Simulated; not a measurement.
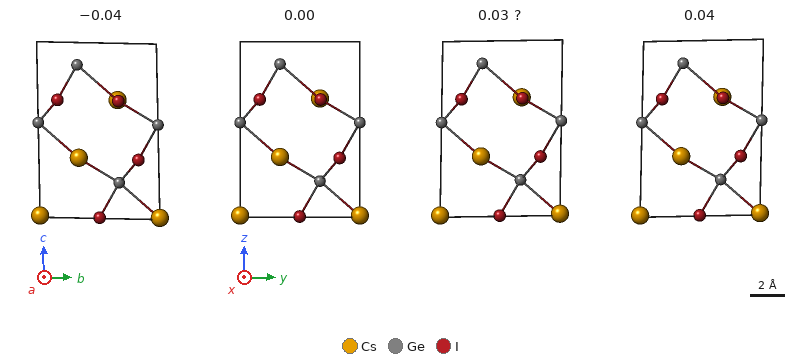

Energy scan for crystalline CsGeI$_{3}$ (R3m), in which the cell is strained in shear in the yz plane, with the atoms kept at their fractional coordinates. x, y and z are the Cartesian axes of the input. Style: ball-and-stick. Shown: the conventional cell (3 times the calculation's cell), along the a axis. Lengths and directions refer to the drawn axes.

Method: DFT LDA, scalar-relativistic, plane waves, PAW. (plane-wave cutoff 420 eV; k-point mesh 6 × 6 × 6; occupations gaussian; smearing width 0.05 eV; no spin polarisation). Energies (free energies at the smearing named) are counted from the cell as listed in its source, which wasn't relaxed.

```
engineering shear strain  E − E(ref) (meV/atom)
                  −0.040                   2.37
                  −0.030                   1.34
                  −0.020                   0.60
                  −0.010                   0.15
                   0.000                   0.00
                   0.010                   0.15
                   0.020                   0.61
                   0.030                      ?
                   0.035                   1.91
                   0.040                   2.50
```

One row is withheld. What is its energy?

Answer. A straight line between the two neighbours gives 1.48 meV/atom. A cubic through the four nearest rows (0.010, 0.020, 0.035, 0.040) gives, with Lagrange weights, (−0.0667)(0.15) + (0.3333)(0.61) + (1.0667)(1.91) + (−0.3333)(2.50) = 1.40 meV/atom. The calculation gives 1.39 meV/atom, so the cubic is 0.01 meV/atom too high and the straight line 0.09 meV/atom too high, as the curve bends upwards here.

The whole profile:

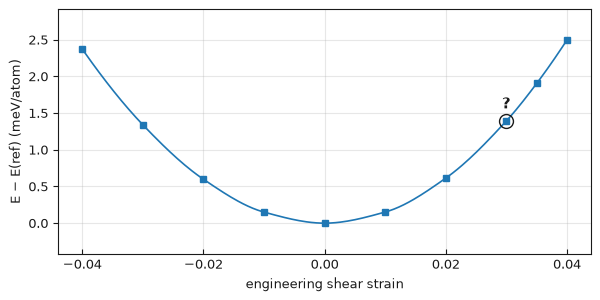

Cost: 10 of the runs behind this (LDA single point; inputs of 5 atoms) took 46 to 96 s of wall time each (median 69 s), on one thread of Arm Neoverse V1. Launch command: `dft run input.yaml --threads 1 --pin off --max-ram 2560MiB --backend cpu --events-out ev --progress --plain --runs-dir out`. The hosts were shared with other jobs. The program was a development build.
